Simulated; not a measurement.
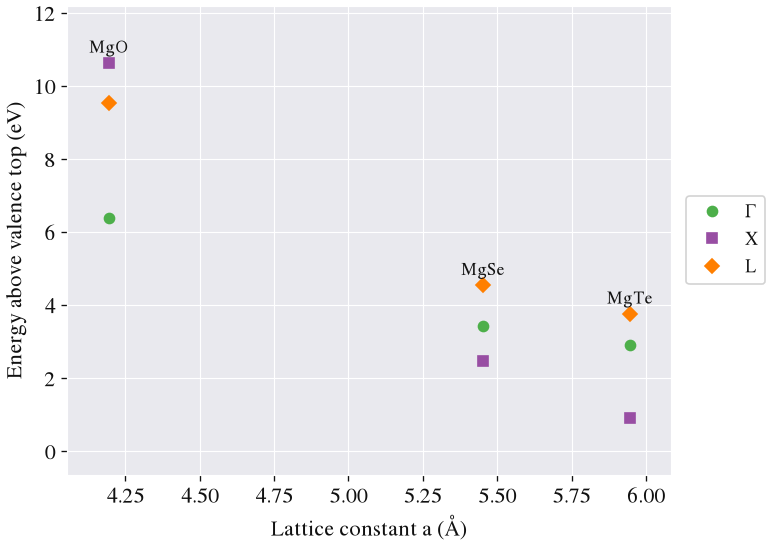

Lowest conduction level at each named k point, counted from the valence-band top at Γ, for three rocksalt crystals against the lattice constant, each in its database cell. All by the program with HSE03, without spin-orbit coupling, no moments; potentials: built-in PAW.

**How does the value at Γ change from O to Te?**

MgO 6.37, MgSe 3.44 and MgTe 2.90 eV: it falls at each step to the heavier element.

**With the valence top at Γ, which of these have their lowest conduction level there too?**

MgO (direct among these points); MgSe has it at X and MgTe has it at X.

```
compound  a (Å)  k mesh  Γ (eV)  X (eV)  L (eV)
     MgO  4.194   6×6×6    6.37   10.64    9.53
    MgSe  5.451   4×4×4    3.44    2.48    4.55
    MgTe  5.945   4×4×4    2.90    0.91    3.77
```

The k mesh is coarse, so the values aren't converged, least of all with exact exchange. The PAW data sets were made with another functional. Spin-orbit coupling is left out, which matters for Te and Se. MgO: the cell is a database's computed one. The usual form of MgTe is wurtzite or NiAs-type. The cells aren't all at rest for this functional, so they lie at different pressures.

Run times: 3 timed runs behind this (HSE03 band structure; inputs of 2 atoms) took 12 to 67 s of wall time each, on 2 threads of various AMD EPYC, Arm Neoverse and Intel Xeon processors, plus one NVIDIA H100 GPU for one of the runs. The hosts were shared, so the times are rough. The program was a development build.
